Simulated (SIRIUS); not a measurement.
Pd

Input

```
{
  "control": {
    "processing_unit": "cpu",
    "std_evp_solver_name": "lapack",
    "gen_evp_solver_name": "lapack",
    "verbosity": 2,
    "print_forces": true,
    "ortho_rf": true,
    "use_second_variation": true,
    "rmt_max": 3.0,
    "num_bands_to_print": 17,
    "save_wf": true
  },
  "parameters": {
    "electronic_structure_method": "full_potential_lapwlo",
    "xc_functionals": ["XC_GGA_X_PBE_SOL", "XC_GGA_C_PBE_SOL"],
    "core_relativity": "dirac",
    "valence_relativity": "iora",
    "num_fv_states": 17,
    "smearing": "fermi_dirac",
    "smearing_width": 0.0018374661,
    "pw_cutoff": 20,
    "gk_cutoff": 3.56,
    "lmax_apw": 10,
    "lmax_rho": 8,
    "lmax_pot": 8,
    "num_mag_dims": 0,
    "auto_rmt": 0,
    "ngridk": [12, 12, 12],
    "shiftk": [0, 0, 0],
    "num_dft_iter": 80,
    "energy_tol": 1e-07,
    "density_tol": 1e-05,
    "use_symmetry": true
  },
  "settings": {"tol_ne": 1e-10},
  "iterative_solver": {"type": "exact"},
  "mixer": {"type": "anderson", "beta": 0.5, "max_history": 8},
  "unit_cell": {
    "lattice_vectors": [
      [-0.0210250929, 3.6948246442, 3.6695873518],
      [3.7247900314, 0.0119827534, 3.6365795056],
      [3.712255478, 3.6492841343, 0.024515417]
    ],
    "atom_types": ["Pd"],
    "atom_files": {"Pd": "Pd.json"},
    "atoms": {"Pd": [[0.023837, -0.016987, -0.002967]]}
  }
}
```

Run with:

```sh
OMP_NUM_THREADS=1 sirius.scf --input=sirius_start.json --output=start.json
OMP_NUM_THREADS=1 sirius.scf --input=sirius.json --output=output.json --task=1
```

Below, planes, directions and counts refer to the conventional cell (a = 2.71 Å, b = 2.75 Å, c = 2.76 Å, α = 60.14°, β = 89.60°, γ = 60.50°).

Space group P-1.

Computed with Kohn-Sham DFT of a periodic cell, PBEsol, all-electron FP-LAPW in SIRIUS.

What will maps of the electron density show?

Answer. Pd–Pd (2.71 Å): the density is about 0.32 e/Å³ at the midpoint.
Pd–Pd (2.76 Å): ρ is about 0.3 e/Å³ halfway.

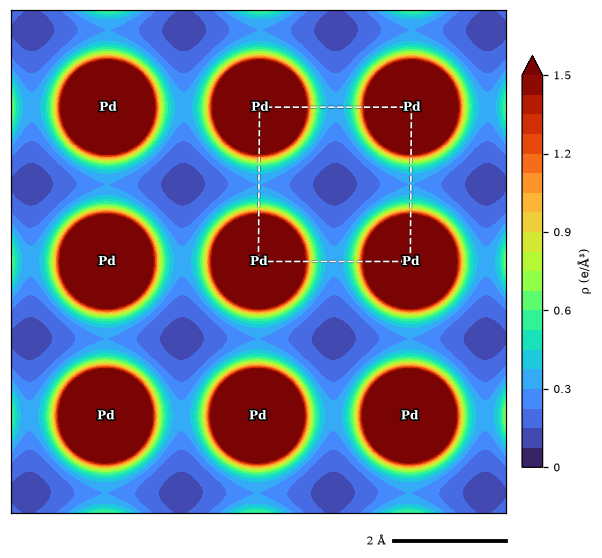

Computed electron density on the (010) plane of the conventional cell. 

The calculation treats all electrons.

A run of the PBEsol single point behind this took 65 s (wall time) on one thread of Intel Xeon 6975P-C (Granite Rapids). The host was shared, so the time is rough.
